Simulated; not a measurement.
# SrTiO3: what the fields show

```xyz
20
Lattice="5.5554 0.0000 0.0000 0.0000 5.5554 0.0000 0.0000 0.0000 7.8929" Properties=species:S:1:pos:R:3 pbc="T T T"
Sr    0.0000    2.7777    1.9732
Sr    2.7777    0.0000    5.9197
Sr    2.7777    0.0000    1.9732
Sr    0.0000    2.7777    5.9197
Ti    0.0000    0.0000    0.0000
Ti    2.7777    2.7777    3.9464
Ti    0.0000    0.0000    3.9464
Ti    2.7777    2.7777    0.0000
O     0.0000    0.0000    1.9732
O     2.7777    2.7777    5.9197
O     0.0000    0.0000    5.9197
O     2.7777    2.7777    1.9732
O     1.2677    4.0455    0.0000
O     4.0455    1.2677    3.9464
O     1.5100    1.2677    0.0000
O     4.2877    4.0455    3.9464
O     4.2877    1.5100    0.0000
O     1.5100    4.2877    3.9464
O     1.2677    1.5100    3.9464
O     4.0455    4.2877    0.0000
```

Space group I4/mcm; computed without spin polarisation.

These are results of an electronic-structure code, DFT PBE, scalar-relativistic, plane waves, PAW, not measurements.

The density is the valence pseudo-density of a PAW calculation; it isn't the true density close to the nuclei.

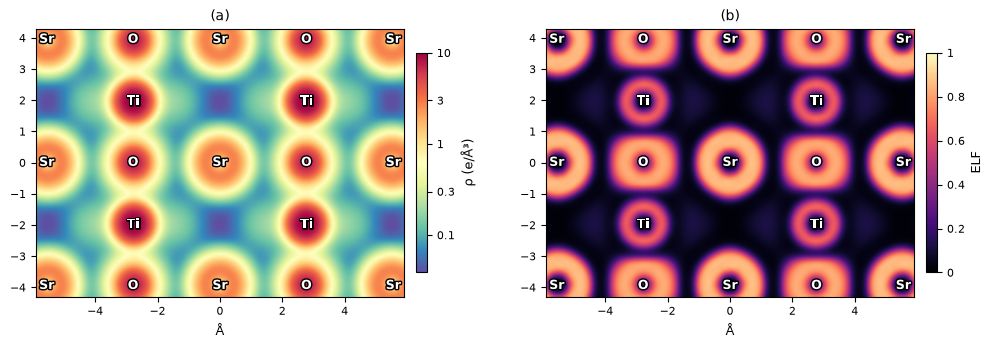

Figure 1. (a) valence pseudo-density; (b) electron localisation function on the (010) plane of the conventional cell.

Describe what can be read from this map.

- The plane passes through Sr, Ti and O nuclei.
- Ti–O (1.97 Å): ρ is about 0.67 e/Å³ halfway; the ELF peaks at about 0.80 in the valence shell of O, 0.6 Å from its nucleus, and is about 0.20 at the midpoint; no localised pair shows between them.
- Sr–O (2.78 Å): ρ at the midpoint is about 0.14 e/Å³; the ELF is about 0.05 at the midpoint: a largely ionic contact.
- Between the atoms the lowest density in this plane is 0.04 e/Å³.
- The features right at Sr and Ti lie inside the PAW spheres, where the map follows smoothed inner orbitals and isn't to be read closely.

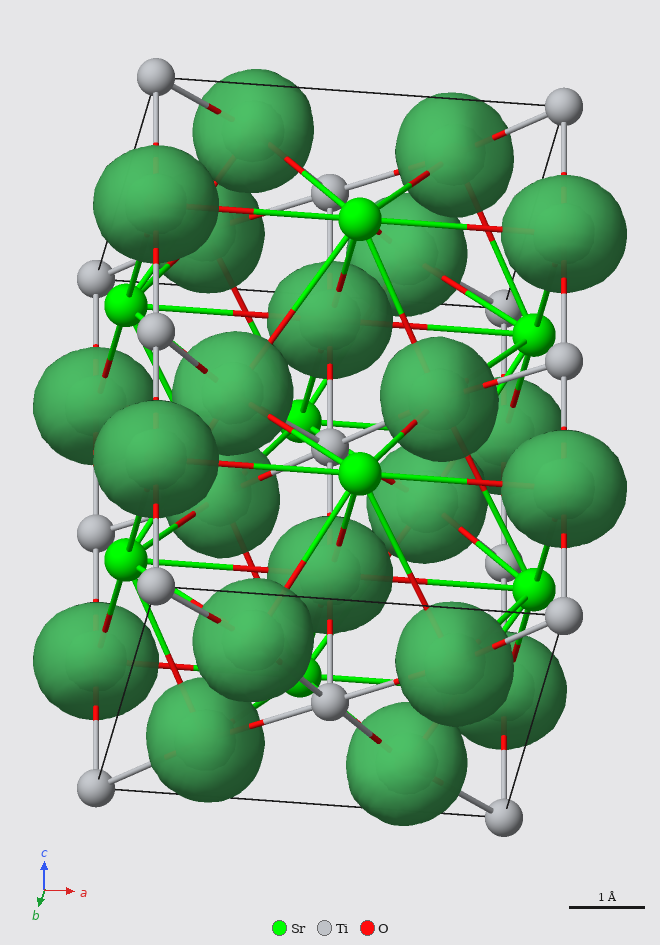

Figure 2. Isosurface of the electron localisation function at 0.75 (green), seen at an oblique angle. Only the valence region is drawn (cores and ρ < 0.01 e/Å³ removed). Sticks mark near contacts.

Describe the localisation domains.

The ELF exceeds this value in twelve regions wrapped around O (the valence shell of each), counted in one cell of 20 atoms. Regions shared between cells count once. Along the contacts the grid gives the following. Sr–O (2.67 Å): the ELF is about 0.05 at the midpoint (a largely ionic contact).

Does the calculation make it a metal, or give it a gap?

It is gapped, with a Kohn–Sham gap of 1.9 eV at the computed k-points (the band edges may lie off the mesh, which would make the gap smaller).

Run time: a run of the PBE cell relaxation behind this (10 atoms in its input) needed 2.3 min on 4 threads of Arm Neoverse N1, with a peak memory of 0.67 GiB. Launch command: `dft run input.yaml --threads 4 --pin off --max-ram 10240MiB --backend cpu --events-out ev --progress --plain --runs-dir out`. The host was shared, so the time is rough. The program was a development build.
